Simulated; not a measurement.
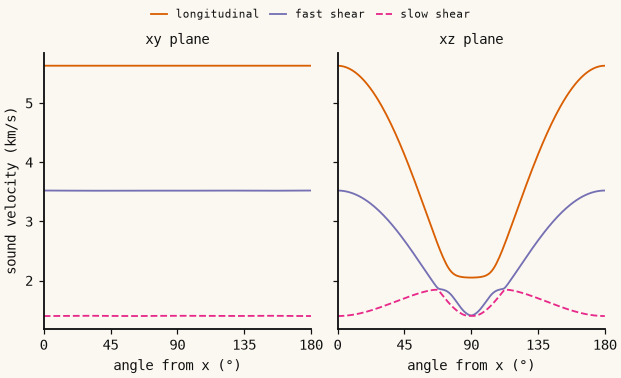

The plot gives the computed sound velocities against the direction of travel in the xy and xz planes, from the elastic constants and the density for WS₂, space group R3m (No. 160).

Structure:
```yaml
crystal:
  lattice:
    - [1.57900, 0.91164, 6.16333]
    - [-1.57900, 0.91164, 6.16333]
    - [0.00000, -1.82327, 6.16333]
  atoms:
    - { symbol: W, position: [0.00000, 0.00000, 0.00000] }
    - { symbol: S, position: [0.58100, 0.58100, 0.58100] }
    - { symbol: S, position: [0.75030, 0.75030, 0.75030] }
```

Method: plane-wave DFT, no spin polarisation; elastic constants in Voigt order on the axes of the given cell. Level: PBEsol.

k mesh 8×8×8; occupations fixed; potentials built-in PAW; wave cutoff 420 eV; density cutoff 1680 eV; program settings xc grid level 2, xc grid task forces.

How fast does sound travel along the Cartesian axes?

Along x the longitudinal wave runs at 5.63 km/s and the transverse ones at 3.52 and 1.40 km/s; along y the longitudinal wave runs at 5.63 km/s and the transverse ones at 3.52 and 1.40 km/s; along z the longitudinal wave runs at 2.05 km/s and the transverse ones at 1.41 and 1.41 km/s; along x + y they run at 5.63, 3.52 and 1.40 km/s (density 7.74 g/cm³).

Time and hardware: the PBEsol elastic-constant run behind this (3 atoms in its input) needed 2.5 min on 2 threads of Arm Neoverse V2, with a peak memory of 0.51 GiB. The command was `dft run input.yaml --threads 2 --pin off --max-ram 5632MiB --backend cpu --events-out ev --progress --plain --runs-dir out`. The host was shared, and the program was a development build.
